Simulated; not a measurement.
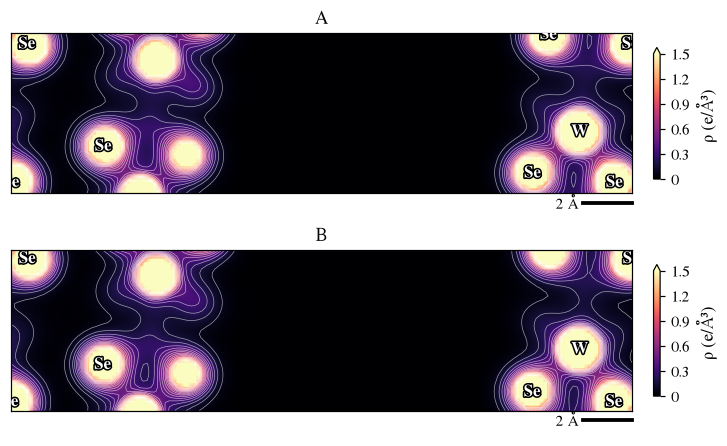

WSe2. The valence charge density (pseudo) of two cells that differ in size and shape, on the (111) plane of each (indices in the axes of the calculation cell), at one length scale and on one colour scale: B has 38.8 Å³ an atom and A 37.0.

Space group C2/m; a cell that goes back to a database of computed crystals (as listed there, or changed since), not necessarily the ambient phase.

The calculation used DFT r2SCAN, scalar-relativistic, plane waves, PAW.

The larger cell:

```yaml
crystal:
  lattice:
    - [3.36444, 0.00000, 0.00000]
    - [-1.68222, 2.87063, 0.00000]
    - [0.00000, 0.00000, 24.08179]
  atoms:
    - { symbol: W, position: [0.66667, 0.33333, 0.14239] }
    - { symbol: W, position: [0.33333, 0.66667, 0.85761] }
    - { symbol: Se, position: [0.33333, 0.66667, 0.21135] }
    - { symbol: Se, position: [0.66667, 0.33333, 0.92662] }
    - { symbol: Se, position: [0.33333, 0.66667, 0.07338] }
    - { symbol: Se, position: [0.66667, 0.33333, 0.78865] }
```

The smaller cell: a = 3.215 Å, b = 3.290 Å, c = 24.082 Å, α = 90.00°, β = 90.00°, γ = 119.25°.

Question: What changes from the larger cell to the smaller?

Answer: From the larger cell to the smaller, one W–Se contact goes from 2.55 to 2.50 Å, and the density at its midpoint from 0.54 to 0.59 e/Å³; the pressure goes from −1.0 to 2.4 GPa; the Kohn–Sham gap goes from 1.5 eV to 1.7 eV.

Time and hardware: of two timed runs behind this (r2SCAN single point; inputs of 6 atoms), the shorter took 73 s of wall time and the longer 76 s, on one thread of Intel Xeon 6975P-C (Granite Rapids). Launch command: `dft run input.yaml --threads 1 --pin off --max-ram 2560MiB --backend cpu --events-out ev --progress --plain --runs-dir out`. The hosts were shared, and the program was a development build.
